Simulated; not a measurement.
# SrAs2Pd2: one candidate structure

Aim: relax SrAs2Pd2 from this start, structure listed in a database for this formula (I4/mmm, No. 139), and see where it ends.

Computed with an electronic-structure code (DFT PBE, scalar-relativistic, plane waves, PAW, unless a step's input says otherwise).

## Step 1: The structure to begin with

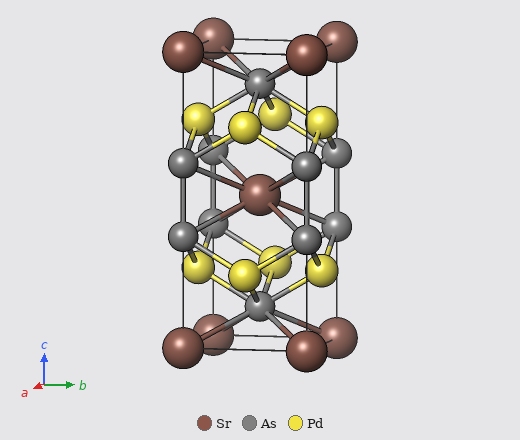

Start, viewed slightly off an axis; strontium brown, arsenic grey, palladium yellow. Atoms on the faces are drawn again on the opposite ones. The cell drawn here is the conventional one.

As a file:

```cif
data_structure
_symmetry_space_group_name_H-M 'P 1'
_symmetry_Int_Tables_number 1
_cell_length_a 6.0200
_cell_length_b 6.0200
_cell_length_c 6.0200
_cell_angle_alpha 137.150
_cell_angle_beta 137.150
_cell_angle_gamma 62.208
_cell_volume 99.70
loop_
_atom_site_label
_atom_site_type_symbol
_atom_site_fract_x
_atom_site_fract_y
_atom_site_fract_z
_atom_site_occupancy
Sr1 Sr 0.00000 0.00000 0.00000 1
As1 As 0.62379 0.62379 0.00000 1
As2 As 0.37621 0.37621 0.00000 1
Pd1 Pd 0.75000 0.25000 0.50000 1
Pd2 Pd 0.25000 0.75000 0.50000 1
```

## Step 2: Probe: one point at the start

Contents of input.yaml:

```yaml
crystal:
  lattice:
    - [-2.1990276831, 2.1990276831, 5.1545536851]
    - [2.1990276831, -2.1990276831, 5.1545536851]
    - [2.1990276831, 2.1990276831, -5.1545536851]
  atoms:
    - { symbol: Sr, position: [0.0, 0.0, 0.0] }
    - { symbol: As, position: [0.62379278, 0.62379278, 0.0] }
    - { symbol: As, position: [0.37620722, 0.37620722, 0.0] }
    - { symbol: Pd, position: [0.75, 0.25, 0.5] }
    - { symbol: Pd, position: [0.25, 0.75, 0.5] }
basis:
  ecutwfc: 420
kpoints:
  mp_grid: { grid: [6, 6, 6] }
hamiltonian:
  xc: pbe
scf:
  occupations: { method: gaussian, width: 0.1 }
  lower_state_search: "off"
output:
  forces: true
  stress: true
  eigenvalues: true
```

On the command line:

```
$ dft run input.yaml --threads 1 --pin off --max-ram 2560MiB --backend cpu --events-out ev --progress --plain --runs-dir out
```

The log of the run, cut to the lines that bear on the results:

```text
[...]
SCF converged after 8 iterations
Free energy (F): -27206.017382 eV
[...]
E sigma→0 (E₀):  -27206.009100 eV
Entropy (-TS):   -0.016565 eV (-3.313 meV/atom)
Fermi energy:    13.653533 eV
[...]
--- Forces (eV/Å), atoms counted from 1 ---
  atom   1  Sr    -0.00000000     0.00000000     0.00000000
  atom   2  As    -0.00000000    -0.00000000    -0.12337117
  atom   3  As    -0.00000000    -0.00000000     0.12337117
  atom   4  Pd    -0.00000000    -0.00000000     0.00000000
  atom   5  Pd     0.00000000     0.00000000     0.00000000
[...]
--- Stress (GPa, compression-positive) ---
        1.845336       0.000000       0.000000
        0.000000       1.845336      -0.000000
        0.000000      -0.000000       1.929323
  P = ⅓ Tr σ = 1.8733 GPa (18.733 kbar)
--- Band table (eV; the first three rows and the last of 30) ---
[...]
```

Wall time 7.2 s (1 thread of Arm Neoverse V2, shared host); peak memory 0.45 GiB.

Read-out: pressure 1.9 GPa, largest force 0.12 eV/Å, gap on this mesh none (metal). By this gap the next run takes a mesh of 12×12×12.

## Step 3: Relaxing cell and atoms

input.yaml, as its differences from that of step 2:

```diff
@@ -14,3 +14,3 @@
 kpoints:
-  mp_grid: { grid: [6, 6, 6] }
+  mp_grid: { grid: [12, 12, 12] }
 hamiltonian:
@@ -19,3 +19,2 @@
   occupations: { method: gaussian, width: 0.1 }
-  lower_state_search: "off"
 output:
@@ -24 +23,6 @@
   eigenvalues: true
+relax:
+  adjacent_minimum: "off"
+  f_tol: 0.01
+  max_steps: 80
+  cell: { stress_tol: 0.05 }
```

On the command line:

```
$ dft run input.yaml --threads 1 --pin off --max-ram 2560MiB --backend cpu --events-out ev --progress --plain --runs-dir out
```

The log of the run:

```text
Warning: RAYON_NUM_THREADS=1 ignored (pool sized by the plan → 1); use --threads N
Engine: dft, aarch64-unknown-linux-gnu
Pseudopotentials: kind: paw
Pseudopotential: Sr, paw, valence charge 10, recommended cutoff 420 eV (normal), Sr.paw
Pseudopotential: As, paw, valence charge 15, recommended cutoff 420 eV (normal), As.paw
Pseudopotential: Pd, paw, valence charge 18, recommended cutoff 420 eV (normal), Pd.paw
Functional definition: PBE
  parameter kappa = 0.804
  parameter beta = 0.06672455060314922
  exchange = pbe_x(kappa = kappa, mu = beta*pi^2/3)
  correlation = pbe_c(beta = beta)
Crystal: 5 atoms, lattice volume = 99.704 Å³
Basis set: ecut = 420 eV, 1977 PW (Γ), exchange–correlation on 90×90×90 points (8 copies of the dense FFT grid, shifted against one another)
Bands: 46, of which v1, the nominal top of the filled ones, is band 38 counted from 1 (37 counted from 0)
Symmetry: 16 space group operations
Space group: I4/mmm (ITA 139), of the structure as read, at distance tolerance 4.6e-5 Å
k-points: 163 of 1728
Non-local potential: Sr, projectors of the file, l = 0: 3, l = 1: 2, l = 2: 2
Non-local potential: As, projectors of the file, l = 0: 2, l = 1: 2, l = 2: 3, l = 3: 1
Non-local potential: Pd, projectors of the file, l = 0: 2, l = 1: 2, l = 2: 2, l = 3: 1
PAW form: soft (Blöchl's): semilocal exchange-correlation on the pseudo side does not see the compensation charge
PAW one-centre angular grid: Sr, 110 points (default); XC on 64 Gauss nodes
PAW one-centre angular grid: As, 590 points (default); XC on 64 Gauss nodes
PAW one-centre angular grid: Pd, 590 points (default); XC on 64 Gauss nodes
Initial density: superposition of atomic densities (neutral atoms: chi_scale 0, normalization atom), corrected by the library's trained network
Initial wavefunctions: pseudopotential atomic-orbital guess
Functional: x = pbe(κ = 0.804, μ = 0.2195149727645171), c = pbe(β = 0.06672455060314922)
SCF iter   1: F=—  HF=-27206.027489 eV  |F-HF|=—  |Δ(HF+E_count)|=         —  Δρ=3.12e-3  dr2=1.89e-2  ethr=1.77e-3  ⟨swp⟩=7.0  Hψ=31184  notcnv=0  defer=65
preconditioner: auto → Kerker (q_TF=auto, 2.608 Å⁻¹)  [metal: Δε(μ)=0.007 eV  Ē_g=9.855 eV  σ=0.100 eV  W_gap=0.04  n_scr=32 (ndim 8)  ℏωp=22.9 eV  f_vac=0.001  D(μ)=1.86/eV (n_scr^D=10)]
SCF iter   2: F=—  HF=-27206.031372 eV  |F-HF|=—  |Δ(HF+E_count)|=   3.88e-3  Δρ=1.20e-3  dr2=2.03e-3  ethr=2.49e-5  ⟨swp⟩=2.0  Hψ=10969  notcnv=0  defer=95
SCF iter   3: F=—  HF=-27206.031346 eV  |F-HF|=—  |Δ(HF+E_count)|=   2.67e-5  Δρ=5.87e-4  dr2=6.57e-4  ethr=2.67e-6  ⟨swp⟩=1.8  Hψ=7602  notcnv=0  defer=95
SCF iter   4: F=—  HF=-27206.031287 eV  |F-HF|=—  |Δ(HF+E_count)|=   5.92e-5  Δρ=1.22e-4  dr2=1.50e-5  ethr=8.65e-7  ⟨swp⟩=2.0  Hψ=9533  notcnv=0  defer=95
SCF iter   5: F=—  HF=-27206.031365 eV  |F-HF|=—  |Δ(HF+E_count)|=   7.84e-5  Δρ=5.00e-5  dr2=1.91e-6  ethr=1.97e-8  ⟨swp⟩=2.0  Hψ=11972  notcnv=0  defer=95
SCF iter   6: F=—  HF=-27206.031365 eV  |F-HF|=—  |Δ(HF+E_count)|=   2.30e-7  Δρ=1.80e-5  dr2=3.53e-7  ethr=2.52e-9  ⟨swp⟩=2.0  Hψ=11855  notcnv=0  defer=95
SCF iter   7: F=-27206.031365 eV  HF=-27206.031366 eV  |F-HF|=1.39e-8  |Δ(HF+E_count)|=   1.82e-7  Δρ=6.15e-6  dr2=6.37e-8  ethr=1.32e-10  ⟨swp⟩=10.1  Hψ=33952  notcnv=0
SCF 1 converged in 7 iterations: F = -27206.031365 eV  dr2 = 6.37e-8
relax step   1: F+E_penalty+E_count = -27206.03136550 eV  Δ(F+E_penalty+E_count) = +0.000e0 eV  max|allowed force component| = 2.174e-2 eV/Å  Δτ_max = 0.0000 Å  P = +1.904 GPa  Ω = 99.704 Å³  (7 SCF iters, dr2 threshold 1.00e-7 eV, accepted)
Crystal: 5 atoms, lattice volume = 102.328 Å³
Basis set: ecut = 420 eV, 2025 PW (Γ), exchange–correlation on 90×90×90 points (8 copies of the dense FFT grid, shifted against one another)
Initial density: handed on by an earlier stage of this run
Initial wavefunctions: those handed on with the density
iter 1 solved again at ethr=6.83e-5 eV; its pass at ethr=3.10e-3 eV (dr2=5.19e-2 eV) is discarded
SCF iter   1: F=—  HF=-27206.053455 eV  |F-HF|=—  |Δ(HF+E_count)|=         —  Δρ=4.52e-3  dr2=5.21e-2  ethr=6.83e-5  ⟨swp⟩=1.5  Hψ=35495  notcnv=0
preconditioner: auto → Kerker (q_TF=auto, 2.596 Å⁻¹)  [metal: Δε(μ)=0.001 eV  Ē_g=9.754 eV  σ=0.100 eV  W_gap=0.00  n_scr=32 (ndim 8)  ℏωp=22.6 eV  f_vac=0.000  D(μ)=1.91/eV (n_scr^D=10)]
SCF iter   2: F=—  HF=-27206.046911 eV  |F-HF|=—  |Δ(HF+E_count)|=   6.54e-3  Δρ=2.21e-3  dr2=1.69e-2  ethr=6.83e-5  ⟨swp⟩=1.0  Hψ=7498  notcnv=0
SCF iter   3: F=—  HF=-27206.043553 eV  |F-HF|=—  |Δ(HF+E_count)|=   3.36e-3  Δρ=6.26e-4  dr2=1.89e-3  ethr=2.22e-5  ⟨swp⟩=1.9  Hψ=8153  notcnv=0
SCF iter   4: F=—  HF=-27206.043099 eV  |F-HF|=—  |Δ(HF+E_count)|=   4.54e-4  Δρ=2.44e-4  dr2=1.23e-4  ethr=2.49e-6  ⟨swp⟩=2.0  Hψ=9587  notcnv=0
SCF iter   5: F=—  HF=-27206.043160 eV  |F-HF|=—  |Δ(HF+E_count)|=   6.18e-5  Δρ=7.78e-5  dr2=1.05e-5  ethr=1.61e-7  ⟨swp⟩=2.0  Hψ=12379  notcnv=0
SCF iter   6: F=—  HF=-27206.043150 eV  |F-HF|=—  |Δ(HF+E_count)|=   1.09e-5  Δρ=4.44e-5  dr2=2.45e-6  ethr=1.38e-8  ⟨swp⟩=2.0  Hψ=12385  notcnv=0
SCF iter   7: F=-27206.043150 eV  HF=-27206.043150 eV  |F-HF|=9.53e-8  |Δ(HF+E_count)|=   1.36e-7  Δρ=1.21e-5  dr2=2.23e-7  ethr=6.58e-10  ⟨swp⟩=4.7  Hψ=32819  notcnv=0
SCF 2 converged in 7 iterations: F = -27206.043150 eV  dr2 = 2.23e-7
relax step   2: F+E_penalty+E_count = -27206.04314962 eV  Δ(F+E_penalty+E_count) = -1.178e-2 eV  max|allowed force component| = 5.894e-2 eV/Å  Δτ_max = 0.0061 Å  P = -0.361 GPa  Ω = 102.328 Å³  energy of the carried Pulay correction = -5.333e-4 eV  (7 SCF iters, dr2 threshold 5.00e-7 eV, accepted)
Crystal: 5 atoms, lattice volume = 101.959 Å³
Basis set: ecut = 420 eV, 2009 PW (Γ), exchange–correlation on 90×90×90 points (8 copies of the dense FFT grid, shifted against one another)
iter 1 solved again at ethr=1.45e-6 eV; its pass at ethr=3.10e-3 eV (dr2=1.10e-3 eV) is discarded
SCF iter   1: F=—  HF=-27206.044017 eV  |F-HF|=—  |Δ(HF+E_count)|=         —  Δρ=7.39e-4  dr2=1.28e-3  ethr=1.45e-6  ⟨swp⟩=2.3  Hψ=31027  notcnv=0
preconditioner: auto → Kerker (q_TF=auto, 2.598 Å⁻¹)  [metal: Δε(μ)=0.015 eV  Ē_g=9.717 eV  σ=0.100 eV  W_gap=0.08  n_scr=32 (ndim 8)  ℏωp=22.7 eV  f_vac=0.000  D(μ)=1.94/eV (n_scr^D=10)]
SCF iter   2: F=—  HF=-27206.043862 eV  |F-HF|=—  |Δ(HF+E_count)|=   1.55e-4  Δρ=3.36e-4  dr2=3.68e-4  ethr=1.45e-6  ⟨swp⟩=1.0  Hψ=7500  notcnv=0
SCF iter   3: F=—  HF=-27206.043872 eV  |F-HF|=—  |Δ(HF+E_count)|=   9.50e-6  Δρ=1.02e-4  dr2=4.84e-5  ethr=4.84e-7  ⟨swp⟩=1.6  Hψ=7816  notcnv=0
SCF iter   4: F=—  HF=-27206.043861 eV  |F-HF|=—  |Δ(HF+E_count)|=   1.14e-5  Δρ=4.11e-5  dr2=3.41e-6  ethr=6.37e-8  ⟨swp⟩=2.0  Hψ=9319  notcnv=0
SCF iter   5: F=—  HF=-27206.043860 eV  |F-HF|=—  |Δ(HF+E_count)|=   7.26e-7  Δρ=1.36e-5  dr2=3.26e-7  ethr=4.49e-9  ⟨swp⟩=2.0  Hψ=12379  notcnv=0
SCF iter   6: F=-27206.043859 eV  HF=-27206.043859 eV  |F-HF|=1.43e-8  |Δ(HF+E_count)|=   3.70e-7  Δρ=7.99e-6  dr2=7.18e-8  ethr=4.29e-10  ⟨swp⟩=5.7  Hψ=29436  notcnv=0
SCF 3 converged in 6 iterations: F = -27206.043859 eV  dr2 = 7.18e-8
relax step   3: F+E_penalty+E_count = -27206.04385946 eV  Δ(F+E_penalty+E_count) = -7.098e-4 eV  max|allowed force component| = 1.981e-2 eV/Å  Δτ_max = 0.0017 Å  P = -0.021 GPa  Ω = 101.959 Å³  energy of the carried Pulay correction = -4.591e-4 eV  (6 SCF iters, dr2 threshold 4.48e-7 eV, accepted)
Crystal: 5 atoms, lattice volume = 101.952 Å³
iter 1 solved again at ethr=1.44e-8 eV; its pass at ethr=3.10e-3 eV (dr2=1.09e-5 eV) is discarded
SCF iter   1: F=—  HF=-27206.043902 eV  |F-HF|=—  |Δ(HF+E_count)|=         —  Δρ=1.12e-4  dr2=1.06e-5  ethr=1.44e-8  ⟨swp⟩=2.3  Hψ=30704  notcnv=0
preconditioner: auto → Kerker (q_TF=auto, 2.598 Å⁻¹)  [metal: Δε(μ)=0.018 eV  Ē_g=9.726 eV  σ=0.100 eV  W_gap=0.10  n_scr=32 (ndim 8)  ℏωp=22.7 eV  f_vac=0.000  D(μ)=1.94/eV (n_scr^D=10)]
SCF iter   2: F=—  HF=-27206.043901 eV  |F-HF|=—  |Δ(HF+E_count)|=   1.14e-6  Δρ=5.45e-5  dr2=2.21e-6  ethr=1.40e-8  ⟨swp⟩=1.0  Hψ=7504  notcnv=0
SCF iter   3: F=—  HF=-27206.043901 eV  |F-HF|=—  |Δ(HF+E_count)|=   2.07e-7  Δρ=1.11e-5  dr2=1.69e-7  ethr=2.90e-9  ⟨swp⟩=1.3  Hψ=7624  notcnv=0
iter 4 did not close the SCF: its close was put off for the readings that it lacked (scf_convergence_deferred on its scf_iter line)
SCF iter   4: F=-27206.043900 eV  HF=-27206.043901 eV  |F-HF|=9.91e-9  |Δ(HF+E_count)|=   1.45e-8  Δρ=2.64e-6  dr2=1.43e-8  ethr=2.22e-10  ⟨swp⟩=2.1  Hψ=9717  notcnv=0
iter 5 did not close the SCF: its close was put off for the readings that it lacked (scf_convergence_deferred on its scf_iter line)
SCF iter   5: F=-27206.043901 eV  HF=-27206.043901 eV  |F-HF|=4.29e-9  |Δ(HF+E_count)|=   2.29e-9  Δρ=1.18e-6  dr2=3.57e-9  ethr=1.89e-11  ⟨swp⟩=2.0  Hψ=12317  notcnv=0
SCF iter   6: F=-27206.043901 eV  HF=-27206.043901 eV  |F-HF|=3.02e-10  |Δ(HF+E_count)|=   1.88e-9  Δρ=7.12e-7  dr2=7.82e-10  ethr=4.70e-12  ⟨swp⟩=2.0  Hψ=24025  notcnv=0
SCF 4 converged in 6 iterations: F = -27206.043901 eV  dr2 = 7.82e-10
relax step   4: F+E_penalty+E_count = -27206.04390050 eV  Δ(F+E_penalty+E_count) = -4.104e-5 eV  max|allowed force component| = 3.735e-3 eV/Å  Δτ_max = 0.0014 Å  P = +0.008 GPa  Ω = 101.952 Å³  energy of the carried Pulay correction = -4.577e-4 eV  (6 SCF iters, dr2 threshold 2.45e-8 eV, accepted)
Initial wavefunctions: pseudopotential atomic-orbital guess (no wavefunctions were taken with the density)
iter 1 solved again at ethr=3.44e-6 eV; its pass at ethr=3.10e-3 eV (dr2=2.61e-3 eV) is discarded
SCF iter   1: F=—  HF=-27206.044088 eV  |F-HF|=—  |Δ(HF+E_count)|=         —  Δρ=1.48e-4  dr2=6.12e-7  ethr=3.44e-6  ⟨swp⟩=3.1  Hψ=48014  notcnv=0
eigensolver tolerance schedule: the retry pair's looser diagonalisation over-reported the residual by 4269.79 of it (diagonalisation noise at an unbounded share of the residual, at the tolerance the schedule requests for it); recorded, not acted on — ethr = c·dr2/N_el stays at c = 1.0e-1
SCF iter   2: F=—  HF=-27206.044292 eV  |F-HF|=—  |Δ(HF+E_count)|=   2.04e-4  Δρ=7.56e-5  dr2=1.73e-7  ethr=8.05e-10  ⟨swp⟩=3.4  Hψ=18986  notcnv=0
SCF iter   3: F=—  HF=-27206.044335 eV  |F-HF|=—  |Δ(HF+E_count)|=   4.27e-5  Δρ=9.64e-6  dr2=8.15e-9  ethr=2.28e-10  ⟨swp⟩=2.8  Hψ=13016  notcnv=0
SCF iter   4: F=—  HF=-27206.044335 eV  |F-HF|=—  |Δ(HF+E_count)|=   6.47e-7  Δρ=1.01e-6  dr2=4.92e-10  ethr=1.07e-11  ⟨swp⟩=2.0  Hψ=12311  notcnv=0
SCF iter   5: F=—  HF=-27206.044335 eV  |F-HF|=—  |Δ(HF+E_count)|=  5.82e-10  Δρ=3.27e-7  dr2=6.12e-11  ethr=1.00e-12  ⟨swp⟩=2.8  Hψ=12492  notcnv=0
SCF iter   6: F=-27206.044335 eV  HF=-27206.044335 eV  |F-HF|=7.28e-12  |Δ(HF+E_count)|=  3.27e-10  Δρ=1.01e-7  dr2=9.53e-12  ethr=1.00e-12  ⟨swp⟩=4.6  Hψ=25327  notcnv=0
SCF 5 converged in 6 iterations: F = -27206.044335 eV  dr2 = 9.53e-12
relax step   5: F+E_penalty+E_count = -27206.04433531 eV  Δ(F+E_penalty+E_count) = -4.348e-4 eV  max|allowed force component| = 3.800e-3 eV/Å  Δτ_max = 0.0000 Å  P = +0.005 GPa  Ω = 101.952 Å³  stress off target by 1.29e-2 GPa  SCF on the basis re-selected at this cell (its energy is not comparable with the rows above)  (6 SCF iters)
basis re-selected at this cell: Δ(F+E_penalty+E_count) = -4.348e-4 eV, ΔP = -0.003 GPa vs the last step (what re-selecting the basis moved, of the pressure what is left beyond the Pulay correction that the steps carried, after the strain that the cell walked since its last selection, with what the two solves' SCF thresholds leave and, on support functions, any second-order correction that the steps lacked; it is no measure of the basis error at this ecutwfc). This SCF's stress stands 1.29e-2 GPa from its target on what of the cell is left free (relax.cell.stress_tol is 5.00e-2 GPa) and its largest allowed force component is 3.80e-3 eV/Å (relax.f_tol is 1.00e-2 eV/Å): within both
SCF converged after 6 iterations
Free energy (F): -27206.044335 eV
Harris-Foulkes:  -27206.044335 eV  (|F-HF|=7.28e-12)
Internal energy: -27206.034646 eV  (E = F + TS)
E sigma→0 (E₀):  -27206.039490 eV
Entropy (-TS):   -0.009690 eV (-1.938 meV/atom)
Fermi energy:    13.311324 eV
--- Per-component energies (eV) ---
  E_band       = -951.824785
  E_kinetic    = 1482.051870
  E_local      = -9264.728832  (includes V_loc(G=0)·N_el)
  E_nonlocal   = -702.556572
  E_hartree    = 4259.991816
  E_xc         = -670.348963
  E_vxc        = -745.664903  (∫ρ·V_xc dr)
  E_paw        = -13868.882758  (= ΣΔE_a)
  E_vpaw       = -240.910181  (= ΣTr[D̂ρ^β])
  E_aug_tail   = 0.000422  (compensation charges beyond the density's cutoff)
  E_ewald      = -8441.561628
  E_smearing   = -0.009690  (= −TS)
  E_closure    = -0.000000  (closes the sum)
  Σ components = -27206.044335   (vs F -27206.044335, Δ=0.00e0)
--- Forces (eV/Å), atoms counted from 1 ---
  atom   1  Sr    -0.00000000     0.00000000     0.00000000
  atom   2  As     0.00000000    -0.00000000     0.00379975
  atom   3  As     0.00000000     0.00000000    -0.00379975
  atom   4  Pd    -0.00000000    -0.00000000     0.00000000
  atom   5  Pd    -0.00000000     0.00000000     0.00000000
  max |Σ_I F_I| component: 1.21e-17 eV/Å
--- Stress (GPa, compression-positive) ---
        0.001117       0.000000      -0.000000
        0.000000       0.001117      -0.000000
       -0.000000       0.000000       0.012931
  P = ⅓ Tr σ = 0.0051 GPa (0.051 kbar)
--- Band table (eV; the first three rows and the last of 163) ---
  k-point 0: bands = ["-71.1440", "-71.1382", "-36.9182", "-36.9182", "-36.9125", "-36.9030", "-36.8705", "-36.8705", "-22.6894", "-22.6456", "-22.6456", "-22.6221", "-22.6221", "-22.6169", "-22.5740", "-22.5726", "-22.5702", "-22.5671", "-21.8813", "-3.9371", "-3.9263", "-3.9263", "0.6530", "3.0256", "7.2332", "8.6450", "8.6450", "9.3154", "9.7949", "10.0360", "10.0360", "10.8628", "10.9818", "11.1736", "11.9329", "11.9329", "11.9943", "13.8560", "13.8560", "14.1911", "15.1350", "17.1191", "17.2071", "17.5131", "17.9688", "19.1930"]
  k-point 1: bands = ["-71.1438", "-71.1384", "-36.9185", "-36.9147", "-36.9122", "-36.9033", "-36.8740", "-36.8702", "-22.6893", "-22.6457", "-22.6456", "-22.6222", "-22.6222", "-22.6169", "-22.5739", "-22.5725", "-22.5702", "-22.5671", "-21.8808", "-3.9385", "-3.9354", "-3.9317", "0.7178", "3.0251", "7.3119", "8.5146", "8.6906", "9.3913", "9.6369", "9.9467", "10.2790", "10.8276", "10.9533", "11.0951", "11.4167", "11.8796", "12.3381", "13.3362", "13.5562", "14.9055", "15.4802", "17.0602", "17.5097", "17.7575", "18.0731", "18.6482"]
  k-point 2: bands = ["-71.1432", "-71.1389", "-36.9195", "-36.9112", "-36.9052", "-36.9041", "-36.8838", "-36.8694", "-22.6893", "-22.6461", "-22.6457", "-22.6225", "-22.6223", "-22.6169", "-22.5739", "-22.5723", "-22.5702", "-22.5672", "-21.8794", "-3.9668", "-3.9465", "-3.9312", "0.8825", "3.0264", "7.4878", "8.3006", "8.8172", "9.5015", "9.5653", "9.6021", "10.6393", "10.7465", "10.8479", "10.9064", "10.9749", "11.7210", "12.4950", "12.8368", "13.1586", "15.9424", "15.9581", "16.8992", "17.6074", "17.9795", "18.5023", "18.6727"]
  k-point 162: bands = ["-71.1440", "-71.1382", "-36.9181", "-36.9181", "-36.9126", "-36.9030", "-36.8705", "-36.8705", "-22.6894", "-22.6457", "-22.6457", "-22.6221", "-22.6221", "-22.6169", "-22.5751", "-22.5715", "-22.5696", "-22.5677", "-21.8808", "-3.9717", "-3.9250", "-3.9250", "1.1834", "2.2067", "7.6432", "8.8099", "8.8099", "9.3352", "9.5220", "9.5940", "9.5940", "10.4785", "11.1754", "11.8426", "11.8426", "11.9942", "13.2841", "13.7846", "14.6929", "15.2390", "15.5909", "15.5909", "17.2666", "17.4836", "18.1433", "18.1433"]
--- Relaxed structure (4 steps of the walk, 4 accepted, 1 SCFs on fresh bases) ---
  F+E_penalty+E_count = -27206.04433531 eV   max|allowed force component| = 3.800e-3 eV/Å   (the final SCF, on the basis selected at the relaxed cell)
  cell:  # Å, volume = 101.9519 Å³
    - [-2.217172252456071, 2.217172252456071, 5.1848529241822945]
    - [2.217172252456071, -2.217172252456071, 5.1848529241822945]
    - [2.217172252456071, 2.217172252456071, -5.1848529241822945]
  atoms:
    - { symbol: Sr, position: [-2.5240645193849864e-20, -2.5240645193849873e-20, -3.557977218387451e-36] }
    - { symbol: As, position: [0.6246814088537544, 0.6246814088537544, -1.1552621767645164e-34] }
    - { symbol: As, position: [0.37531859114624566, 0.37531859114624566, -1.1083997135957412e-34] }
    - { symbol: Pd, position: [0.7499999999999999, 0.25000000000000006, 0.49999999999999994] }
    - { symbol: Pd, position: [0.25000000000000006, 0.7499999999999999, 0.49999999999999994] }
```

It took 3.1 min on 1 thread of Arm Neoverse V2, shared host; peak memory 0.8 GiB.

Step by step:

| step | E - E(step 1) (eV/cell) | largest force component (eV/Å) | pressure (GPa) | volume (Å³) |
| --- | --- | --- | --- | --- |
| 1 | 0.0000 | 0.0217 | 1.90 | 99.70 |
| 2 | -0.0118 | 0.0589 | -0.36 | 102.33 |
| 3 | -0.0125 | 0.0198 | -0.02 | 101.96 |
| 4 | -0.0125 | 0.0037 | 0.01 | 101.95 |
| 5 | -0.0130 | 0.0038 | 0.01 | 101.95 |

Step 1 is the start. Step 5 repeats the geometry before it on a plane-wave basis chosen anew for that cell, so its energy need not be comparable with the rows above.

Lengths and angles in the start's conventional setting:

|  | before | after | change |
| --- | --- | --- | --- |
| a (Å) | 4.398 | 4.434 | +0.8 % |
| b (Å) | 4.398 | 4.434 | +0.8 % |
| c (Å) | 10.309 | 10.370 | +0.6 % |
| volume (Å³/atom) | 19.94 | 20.39 | +2.3 % |
| shortest distance (Å) | 2.552 | 2.570 | +0.7 % |
| space group (0.01 Å) | I4/mmm | I4/mmm | same |

Forces and stress were held to the start's 16 operations: a distortion of lower symmetry was not tested.

(Continued in part 2 of 2.)
